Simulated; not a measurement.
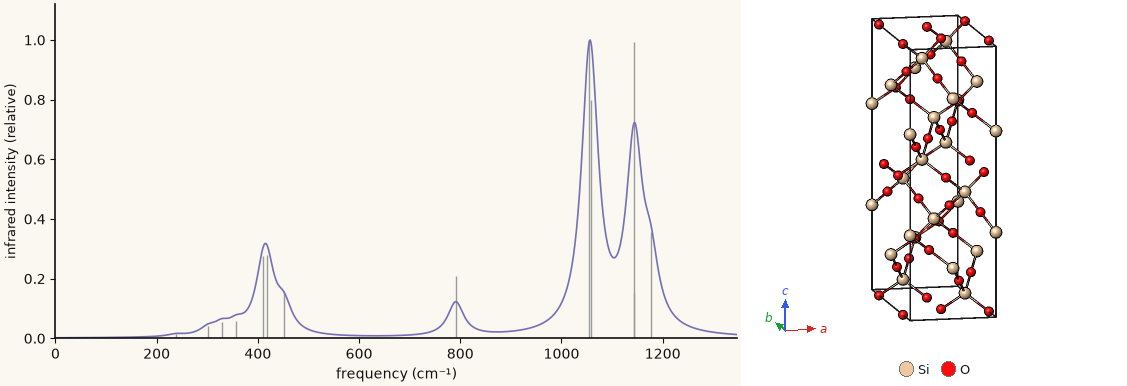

The picture above shows the infrared spectrum of the zone-centre phonons for SiO₂, space group Fddd (No. 70). Lines are broadened by Lorentzians of 38 cm⁻¹ full width; the spectrum is scaled to its strongest line. These are zero-field (TO) frequencies; inactive modes don't show. Modes with imaginary frequency are left out of the spectrum. The conventional cell is drawn beside the plot.

Structure:
```xyz
12
Lattice="0.0000 4.6987 7.3420 2.3472 0.0000 7.3420 2.3472 4.6987 0.0000" Properties=species:S:1:pos:R:3 pbc="T T T"
Si    3.5207    7.0480    8.2683
Si    2.3472    4.6987    4.5973
Si    2.3472    4.6987   10.0867
Si    3.5207    7.0480   13.7577
O     1.7604    5.8733    5.5065
O     1.7604    3.5240    9.1775
O     2.9339    5.8733    9.1775
O     2.9339    3.5240    5.5065
O     2.3472    1.7445    7.3420
O     2.3472    7.6528    7.3420
O     1.1736    4.0939    3.6710
O     1.1736    0.6048    3.6710
```

How it was computed, with an electronic-structure code: infrared-active and silent optical phonons at the zone centre of an insulator with atoms at rest in the given cell, intensity summed over the level, zero macroscopic field, imaginary frequencies are negative; PAW. Level: LDA, no spin polarisation.

wave cutoff 420 eV; k mesh 6×6×6; occupations fixed; pressure 0 GPa.

Which are the strongest infrared lines?

The strongest infrared line is at 1053.8 cm⁻¹, followed by 1144.0 (99 % of it), 1059.2 (80 % of it) and 1176.1 (36 % of it).

The LDA phonon run behind this took 4.3 min of wall time on 4 threads of Intel Xeon 6975P-C (Granite Rapids), with a peak memory of 3.3 GiB. Command: `dft run input.yaml --threads 4 --pin off --max-ram 12288MiB --backend cpu --events-out ev --progress --plain --runs-dir out`. The host was shared, and the program was a development build.
